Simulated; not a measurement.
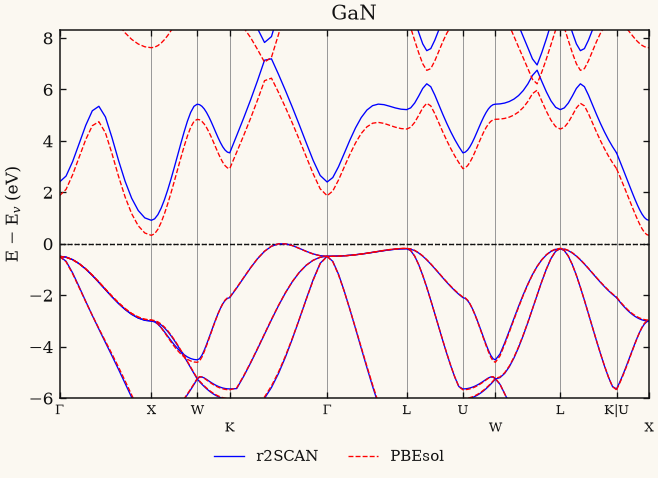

Band structures of rocksalt GaN, space group Fm-3m, 2 atoms in the primitive cell (cubic a = 4.270 Å), by two methods on the same cell. Each is counted from its own valence-band top.

**What changes from one method to the other?**

r2SCAN gives a gap of 0.91 eV along the path and PBEsol gives a gap of 0.33 eV along the path. Over the top 3 filled bands the two differ by 0.02 eV on average.

Settings. r2SCAN: built-in PAW, no spin polarisation, no spin-orbit coupling, 11×11×11 k mesh, 500 eV cutoff, Fermi-Dirac smearing of 0.05 eV. PBEsol: built-in PAW, no spin polarisation, no spin-orbit coupling, 11×11×11 k mesh, 420 eV cutoff, Fermi-Dirac smearing of 0.05 eV.

Bands are joined in order of energy. The cell is at −8 GPa in PBEsol and −8 GPa in r2SCAN. The PAW data sets were made with another functional. LDA, GGA and most meta-GGA functionals understate gaps. The usual form of GaN is wurtzite.

Wall-clock times with 2 atoms in the input: PBEsol band structure, 1.5 s; r2SCAN band structure, 2.7 s. They ran on 2 threads of Arm Neoverse V1. This isn't a like-for-like benchmark. The hosts were shared with other jobs. The program was a development build.
